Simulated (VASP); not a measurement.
Consider AlCu.

```
CELL_PARAMETERS angstrom
3.17463 0.00000 3.17463
0.00000 -3.17463 -3.17463
2.99478 2.99478 -2.99478
ATOMIC_POSITIONS crystal
Al 0.33333 0.66667 0.66089
Al 0.66667 0.33333 0.32756
Al 0.00000 0.00000 0.99422
Cu 0.33333 0.66667 0.17244
Cu 0.00000 0.00000 0.50578
Cu 0.66667 0.33333 0.83911
```

Space group R3m; a structure from a database of computed crystals, not necessarily the ambient phase; changed on purpose from its base cell (strained and moved within a subgroup); computed pressure about −12 GPa in this cell.

These are results of Kohn-Sham DFT of a periodic cell, PBEsol, VASP PAW PBE potentials, recommended in VASP, not measurements.

Question: What can the converged valence pseudo-density and electron localisation function tell about the bonding?

Answer: Al–Cu (2.53 Å): ρ at the midpoint is about 0.28 e/Å³; the ELF peaks at about 0.65 between the atoms.
Al–Cu (2.65 Å): ρ at the midpoint is about 0.24 e/Å³; the ELF is about 0.50 at the midpoint.

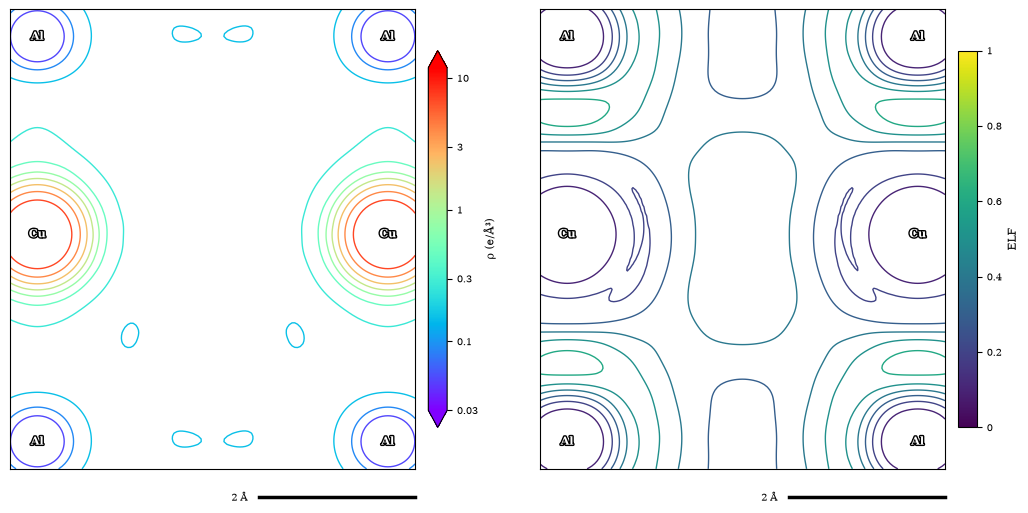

Computed valence pseudo-density and electron localisation function on the (010) plane of the conventional cell, in this order. 

Core electrons are frozen (PAW), and the valence fields are smoothed inside the atomic spheres.

Cost: the PBEsol single point behind this (2 atoms in its input) needed 28 s of wall time on one MPI rank of Intel Xeon Platinum 8375C (Ice Lake). Command: `mpirun -np 1 vasp_std > vasp.out`. The host was shared with other jobs, which can slow a run.
